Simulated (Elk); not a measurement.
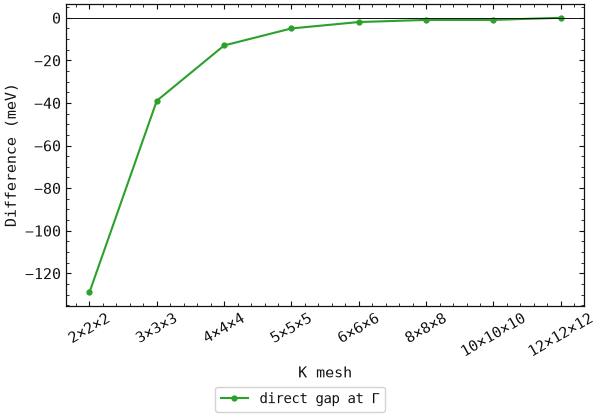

Gaps of zincblende ZnSe, space group F-43m, 2 atoms in the primitive cell (cubic a = 5.668 Å) as the k mesh is raised, all else fixed. The plot shows differences from the last run. Method: PBE, all-electron APW+lo, no spin polarisation, no spin-orbit coupling, Fermi-Dirac smearing of 0.05 eV (Elk 11.2.3 (patched build)).

> How well are these gaps converged with the k mesh?

The direct gap at Γ starts −129 meV from the last run and stays within 10 meV of it from 5×5×5 on.

| k mesh | direct gap at Γ (eV) |
| --- | --- |
| 2×2×2 | 1.155 |
| 3×3×3 | 1.245 |
| 4×4×4 | 1.271 |
| 5×5×5 | 1.279 |
| 6×6×6 | 1.282 |
| 8×8×8 | 1.283 |
| 10×10×10 | 1.283 |
| 12×12×12 | 1.284 |

Some core charge leaks from the spheres. Spin-orbit coupling is left out, which matters for Se. LDA, GGA and most meta-GGA functionals understate gaps.

Cost: 8 timed runs behind this took 3.6 to 38 s of wall time each (median 8.2 s), on 4 threads of Arm Neoverse V1. Launch command: `OMP_NUM_THREADS=4 elk`. The hosts were shared, so the times are rough.
